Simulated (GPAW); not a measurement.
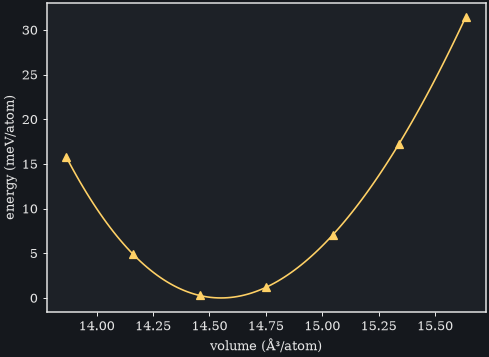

The plot gives the computed energy against volume for DyN, space group Fm-3m (No. 225).

Structure:
```cif
data_structure
_symmetry_space_group_name_H-M 'P 1'
_symmetry_Int_Tables_number 1
_cell_length_a 3.4684
_cell_length_b 3.4684
_cell_length_c 3.4684
_cell_angle_alpha 60.000
_cell_angle_beta 60.000
_cell_angle_gamma 60.000
_cell_volume 29.50
loop_
_atom_site_label
_atom_site_type_symbol
_atom_site_fract_x
_atom_site_fract_y
_atom_site_fract_z
_atom_site_occupancy
Dy1 Dy 0.00000 0.00000 0.00000 1
N1 N 0.50000 0.50000 0.50000 1
```

Calculation (GPAW 26.7.0): PAW DFT in plane waves, on a grid or in atomic orbitals, collinear spins; energies at scaled volumes of the given cell, shape and fractions fixed, counted from the fit's minimum, third-order Birch-Murnaghan fit. Level: PBE, collinear spin.

k mesh 7×7×7; occupations Fermi–Dirac; smearing width 0.05 eV; potentials GPAW PAW data sets (gpaw data 1.2.1); wave cutoff 800 eV; program settings basis pw.

This calculation gives: equilibrium volume 14.55 Å³/atom and bulk modulus 143 GPa.

Now the level changes from PBE to PBE with D3(BJ). How do these quantities change?

The equilibrium volume falls from 14.55 to 14.14 Å³/atom (−2.8 %) and the bulk modulus rises from 143 to 154 GPa (+7.7 %).

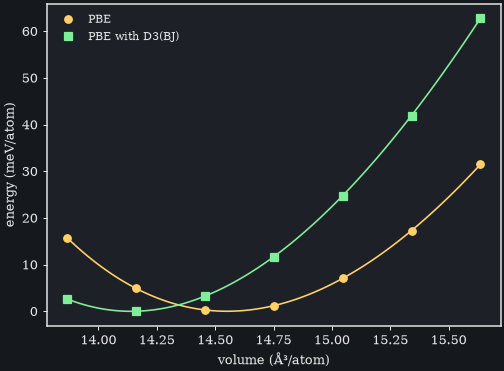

The two results together.

For both, limits of the calculation: compensation charges of f shells cut short; may lie on a higher state.

V0 and the bulk modulus come from third-order Birch–Murnaghan fits.

Wall times with 2 atoms in the input: PBE+D3(BJ) equation of state, 5.2 min; PBE equation of state, 5.3 min. They ran on one thread of Arm Neoverse V2. This isn't a like-for-like benchmark. The hosts were shared with other jobs, which can slow a run.
